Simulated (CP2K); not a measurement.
## Electronic structure of PtSeS in real space

The calculation's input:

```
&GLOBAL
  PROJECT ptses_scf
  RUN_TYPE ENERGY_FORCE
  PRINT_LEVEL LOW
&END GLOBAL
&FORCE_EVAL
  METHOD QS
  STRESS_TENSOR ANALYTICAL
  &DFT
    BASIS_SET_FILE_NAME BASIS_MOLOPT_UZH
    POTENTIAL_FILE_NAME POTENTIAL_UZH
    &MGRID
      CUTOFF 450
      REL_CUTOFF 60
      NGRIDS 5
    &END MGRID
    &QS
      METHOD GPW
      EPS_DEFAULT 1.0E-10
    &END QS
    &KPOINTS
      SCHEME MONKHORST-PACK 8 8 5
      GAMMA_CENTERED T
      SYMMETRY T
      SYMMETRY_BACKEND SPGLIB
    &END KPOINTS
    &SCF
      SCF_GUESS ATOMIC
      EPS_SCF 1.0E-6
      MAX_SCF 100
      ADDED_MOS 15
      CHOLESKY OFF
      EPS_EIGVAL 1.0E-7
      &DIAGONALIZATION ON
        ALGORITHM STANDARD
      &END DIAGONALIZATION
      &MIXING ON
        METHOD BROYDEN_MIXING
        ALPHA 0.4
        BETA 1.5
        NBUFFER 8
      &END MIXING
      &SMEAR ON
        METHOD FERMI_DIRAC
        ELECTRONIC_TEMPERATURE [K] 580.226
      &END SMEAR
    &END SCF
    &XC
      &XC_FUNCTIONAL PBE
      &END XC_FUNCTIONAL
    &END XC
    &PRINT
      &KPOINTS ON
      &END KPOINTS
      &MULLIKEN ON
      &END MULLIKEN
      &MO ON
        ENERGIES T
        OCCUPATION_NUMBERS T
        &EACH
          QS_SCF 0
        &END EACH
        ADD_LAST NUMERIC
      &END MO
      &LOWDIN ON
      &END LOWDIN
      &HIRSHFELD ON
        SHAPE_FUNCTION DENSITY
      &END HIRSHFELD
      &E_DENSITY_CUBE ON
        STRIDE 1
      &END E_DENSITY_CUBE
      &V_HARTREE_CUBE ON
        STRIDE 1
      &END V_HARTREE_CUBE
      &ELF_CUBE ON
        STRIDE 1
      &END ELF_CUBE
    &END PRINT
  &END DFT
  &SUBSYS
    &CELL
      A 3.6824833998 0.0000000000 0.0000000000
      B -1.8412416999 3.1891241733 0.0000000000
      C 0.0000000000 0.0000000000 5.4263800000
      PERIODIC XYZ
    &END CELL
    &COORD
      SCALED
      Pt  0.3320680000 0.6574810000 0.0047610000
      Se  0.0005200000 -0.0009610000 0.7610850000
      S   0.6621840000 0.3270660000 0.2236310000
    &END COORD
    &KIND Pt
      BASIS_SET TZVP-MOLOPT-PBE-GTH-q18
      POTENTIAL GTH-PBE-q18
    &END KIND
    &KIND Se
      BASIS_SET TZVP-MOLOPT-PBE-GTH-q6
      POTENTIAL GTH-PBE-q6
    &END KIND
    &KIND S
      BASIS_SET TZVP-MOLOPT-PBE-GTH-q6
      POTENTIAL GTH-PBE-q6
    &END KIND
    &PRINT
      &ATOMIC_COORDINATES ON
      &END ATOMIC_COORDINATES
      &CELL ON
      &END CELL
    &END PRINT
  &END SUBSYS
  &PRINT
    &FORCES ON
    &END FORCES
    &STRESS_TENSOR ON
    &END STRESS_TENSOR
  &END PRINT
&END FORCE_EVAL
```

Run with:

```sh
OMP_NUM_THREADS=1 cp2k.psmp -i ptses_scf.inp -o ptses_scf.out
```

Below, planes, directions and counts refer to the conventional cell (a = 3.68 Å, b = 3.68 Å, c = 5.43 Å, α = 90.00°, β = 90.00°, γ = 120.00°).

Space group P1; a structure from a database of computed crystals, not necessarily the ambient phase; changed on purpose from its base cell (atoms moved at random by about 0.05 A); not relaxed (largest force 0.4 eV/Å).

These are results of Kohn-Sham DFT of a periodic cell, PBE, GTH-PBE with UZH-TZVP basis in CP2K, not measurements.

In a pseudopotential calculation such maps are meaningful between the atoms, not at the nuclei.

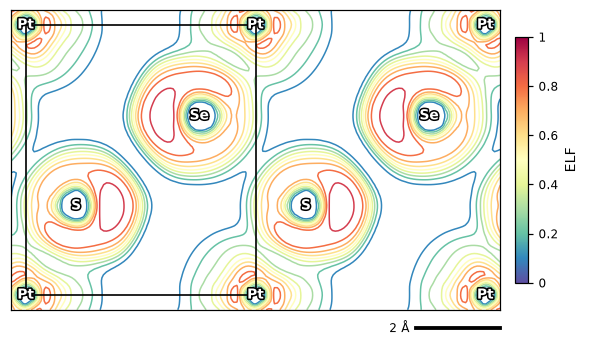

Figure 1. Electron localisation function on the (110) plane of the conventional cell.

Describe what can be read from this map.

The section cuts through Pt, Se and S sites. Pt–S (2.42 Å): the ELF peaks at about 0.90 in the valence shell of S, 0.8 Å from its nucleus, and is about 0.45 at the midpoint. The features right at Pt lie inside the core regions, where the map follows smoothed inner orbitals and isn't to be read closely.

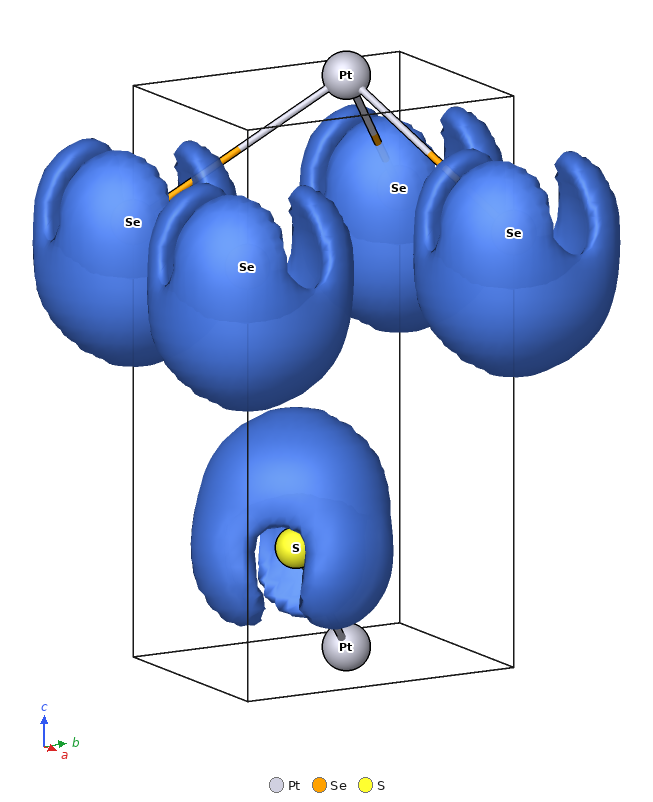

Figure 2. Isosurface of the electron localisation function at 0.8 (blue), seen slightly off an axis. Core shells and regions of very low density are left out. Sticks mark near contacts.

Describe the localisation domains.

At this value the surface marks out one region wrapped around S (its valence shell) and one region wrapped around Se (its valence shell), counted in one cell of 3 atoms. Any copies at cell faces, edges or corners count once. Along the contacts the grid gives the following. Pt–Se (2.48 Å): the ELF is about 0.50 at the midpoint.

Metal or insulator at this level of theory?

It is gapped, with a Kohn–Sham gap of 0.60 eV on the k-point mesh (the band edges may lie off the mesh, which would make the gap smaller).

Timing: the PBE single point behind this (3 atoms in its input) took 75 s on one thread of Arm Neoverse N1. The host was shared with other jobs.
